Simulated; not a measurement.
Given this structure:

```
CELL_PARAMETERS angstrom
4.49785 0.00000 0.00000
0.00000 4.49785 0.00000
0.00000 0.00000 8.95595
ATOMIC_POSITIONS crystal
Ti 0.50000 0.00000 0.00000
Ti 0.00000 0.00000 0.26305
Ti 0.00000 0.50000 0.00000
Ti 0.50000 0.50000 0.23695
O 0.00000 0.50000 0.25000
O 0.00000 0.00000 0.00000
O 0.50000 0.00000 0.25000
Ti 0.00000 0.50000 0.50000
Ti 0.50000 0.50000 0.76305
Ti 0.50000 0.00000 0.50000
Ti 0.00000 0.00000 0.73695
O 0.50000 0.00000 0.75000
O 0.50000 0.50000 0.50000
O 0.00000 0.50000 0.75000
```

Before looking at a picture, describe the arrangement of atoms.

Its composition is Ti$_{4}$O$_{3}$. The structure has I4/mmm (No. 139) symmetry and a body-centred tetragonal lattice. Cell content: 8 Ti, 6 O, that is 2 formula units. O bonds to six Ti in an octahedral arrangement at 2.24 to 2.36 Å. Ti takes two kinds of site: 4c with four O in a square planar arrangement at 2.24 to 2.25 Å; 4e with five O in a square pyramidal arrangement at 2.25 to 2.36 Å. Some metal-metal contacts may not be counted. The bonds build a three-dimensional framework.

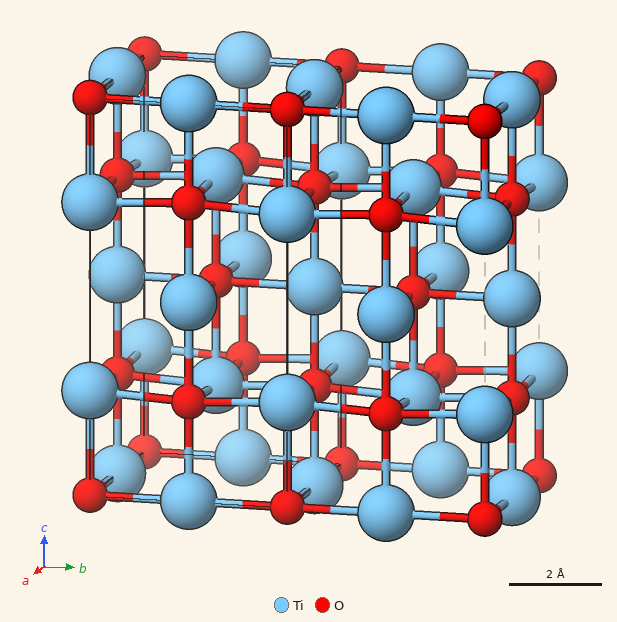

Crystal structure, ball-and-stick style, seen slightly off an axis. The solid box is one conventional unit cell, and 1×2×1 cells are shown. Colours: titanium blue, oxygen red.

Origin of the cell: a structure listed in the Materials Project. The picture shows the end point of a geometry optimisation with DFT r2SCAN+U, scalar-relativistic, plane waves, PAW.

Time and hardware: the r2SCAN+U cell relaxation behind this (7 atoms in its input) took 4.2 min (wall time) on 2 threads of Intel Xeon Platinum 8488C (Sapphire Rapids), with a peak memory of 2.4 GiB. Launch command: `dft run input.yaml --threads 2 --pin off --max-ram 5120MiB --backend cpu --events-out ev --progress --plain --runs-dir out`. The host was shared, so the time is rough. The program was a development build.
